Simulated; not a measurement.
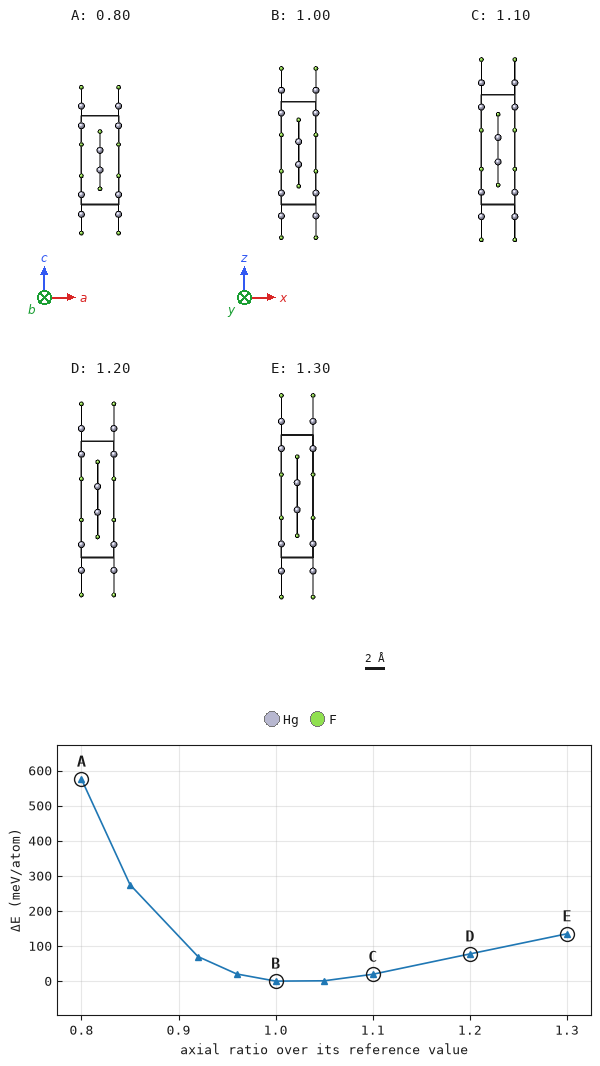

A scan of a crystal of HgF (I4/mmm): the ratio of the cell's length along z to its lengths across, counted as 1 for the reference, is changed at fixed volume (a c/a path), with the atoms kept at their fractional coordinates. x, y and z are the Cartesian axes of the input. The lettered frames are marked on the plot. Style: ball-and-stick. Shown: the conventional cell (2 times the calculation's cell), repeated 1 × 1 × 1 with one cell outlined, along the b axis. Lengths and directions refer to the drawn axes.

All numbers below come from DFT PBEsol, scalar-relativistic, plane waves, PAW. Set-up: plane-wave cutoff 420 eV; k-point mesh 12 × 12 × 12; occupations gaussian; smearing width 0.05 eV; no spin polarisation. Energies (free energies at the smearing named) are counted from the cell as listed in its source, which wasn't relaxed.

Question: Read off the main features of the energy profile.

Answer: The lowest computed point lies at the relative ratio 1.00 (0 meV/atom). The distortion keeps the space group I4/mmm. At the relative ratio 1.30 the cell of the drawing goes a 3.660 → 3.354 Å, b 3.660 → 3.354 Å, c 10.900 → 12.983 Å. The band gap on the mesh, 1.31 eV in the reference, closes at 1.20, 1.30.

The computed points:

| axial ratio over its reference value | ΔE (meV/atom) |
| --- | --- |
| 0.80 | 576 |
| 0.85 | 275 |
| 0.92 | 70 |
| 0.96 | 20 |
| 1.00 | 0 |
| 1.05 | 1 |
| 1.10 | 20 |
| 1.20 | 78 |
| 1.30 | 135 |

Time and hardware: 9 of the runs behind this (PBEsol single point; inputs of 4 atoms) took 14 to 29 s of wall time each (median 18 s), on one thread of Arm Neoverse V2. Launch command: `dft run input.yaml --threads 1 --pin off --max-ram 2560MiB --backend cpu --events-out ev --progress --plain --runs-dir out`. The hosts were shared with other jobs. The program was a development build.
